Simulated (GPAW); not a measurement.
System: Ga, space group Cmcm (No. 63).

Starting cell:
```yaml
crystal:
  lattice:
    - [3.81696, -2.32663, 0.00000]
    - [3.81696, 2.32663, 0.00000]
    - [0.00000, 0.00000, 4.48825]
  atoms:
    - { symbol: Ga, position: [0.66555, 0.00969, 0.25000] }
    - { symbol: Ga, position: [0.00969, 0.66555, 0.75000] }
    - { symbol: Ga, position: [0.33445, 0.99031, 0.75000] }
    - { symbol: Ga, position: [0.99031, 0.33445, 0.25000] }
```

Computed with GPAW 26.7.0: PAW DFT in plane waves, on a grid or in atomic orbitals, no spin polarisation; energies at scaled volumes of the given cell, shape and fractions fixed, counted from the fit's minimum, third-order Birch-Murnaghan fit. Level: r2SCAN.

| setting | value |
| --- | --- |
| k mesh | 6×6×5 |
| occupations | Fermi–Dirac |
| smearing width | 0.05 eV |
| potentials | GPAW PAW data sets (gpaw data 1.2.1) |
| wave cutoff | 600 eV |
| program settings | basis pw |

What does the calculation give for the energy and pressure against volume? The volume takes the values 18.73, 19.13, 19.53, 19.93, 20.33, 20.73, 21.13 Å³/atom.

A third-order Birch–Murnaghan fit gives V0 = 20.10 Å³/atom, B0 = 61.8 GPa and B′ = 5.2. The energy is 20.74 meV/atom at volume 18.73 Å³/atom and 9.08 meV/atom at 21.13 Å³/atom; the lowest computed point is at volume 19.93 Å³/atom (0.28 meV/atom), and no other minimum shows. The pressure falls from 5.21 GPa at volume 18.73 Å³/atom to −2.69 GPa at 21.13 Å³/atom, and changes sign near 20.10 Å³/atom.

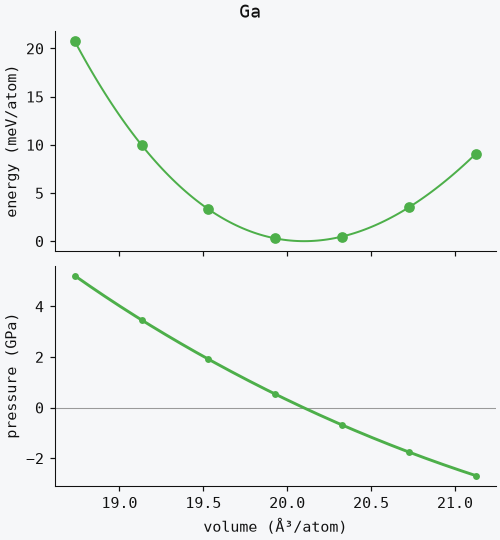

Caveats: the atomic fractions, and in a volume scan the shape, are frozen while scaling, which makes layered, chain and framework solids too stiff.

Time and hardware: the r2SCAN equation of state behind this (4 atoms in its input) took 16 min of wall time on one thread of Intel Xeon Platinum 8488C (Sapphire Rapids). The host was shared, so the time is rough.
